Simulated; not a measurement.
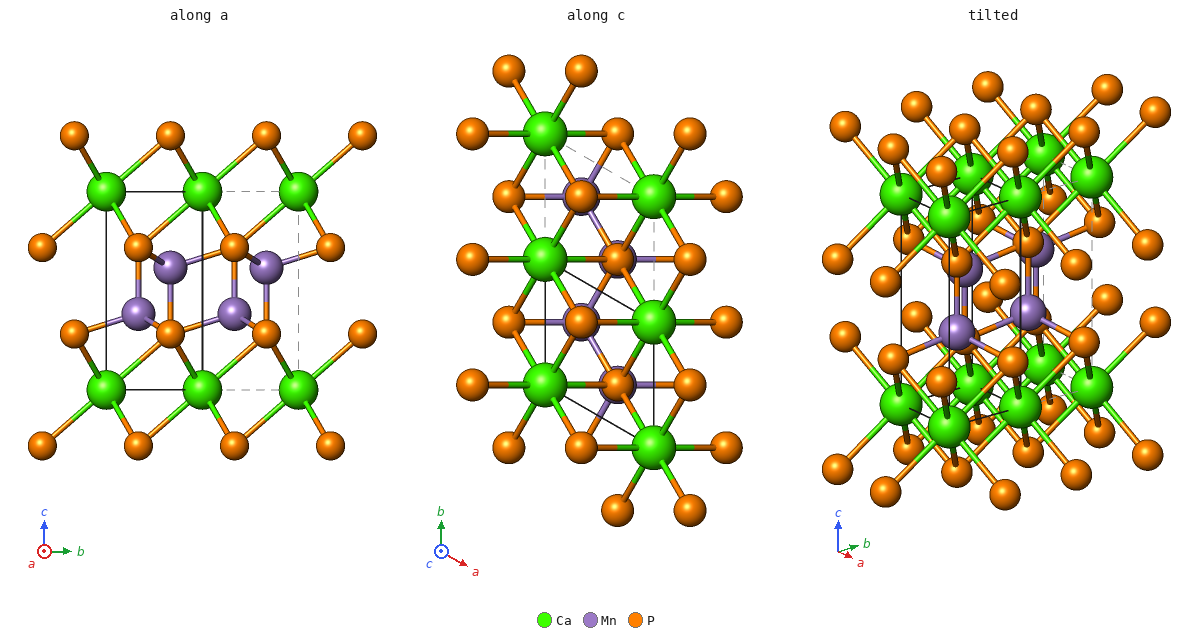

This ball-and-stick model is shown along the a axis, along the c axis and slightly off an axis. The solid box is one conventional unit cell, and 1×2×1 cells are shown. Some atoms of the next cells are drawn as well. Cell: a = 3.795 Å, b = 3.795 Å, c = 6.782 Å, α = 90.00°, β = 90.00°, γ = 120.00°.

Notes on the structure:

- Composition: CaMn2P2.
- The symmetry is that of P-3m1 (No. 164), on a primitive hexagonal lattice.
- Prototype: CaAl₂Si₂ type.
- The cell comprises 1 formula unit: 1 Ca, 2 Mn, 2 P.
- Ca is linked to six P in a distorted octahedral arrangement at about 2.9 Å. Around each Mn lie four P in a tetrahedral arrangement at about 2.3 Å. P is linked to four Mn and three Ca (about 2.3 Å to Mn, 2.9 Å to Ca). Some metal-metal contacts may not be counted.
- With all bonds counted the structure is a three-dimensional framework. Leaving out the bonds to Ca, what remains is MnP layers parallel to (001).

It goes back to a structure listed in the Materials Project. Earlier steps of the study may have refined or changed the cell and positions. A calculation with the program used it as input.

Timing: the r2SCAN single point behind this (5 atoms in its input) took 1.9 min (wall time) on one thread of Arm Neoverse V2, with a peak memory of 0.92 GiB. The command was `dft run input.yaml --threads 1 --pin off --max-ram 2560MiB --backend cpu --events-out ev --progress --plain --runs-dir out`. The host was shared, so the time is rough. The program was a development build.
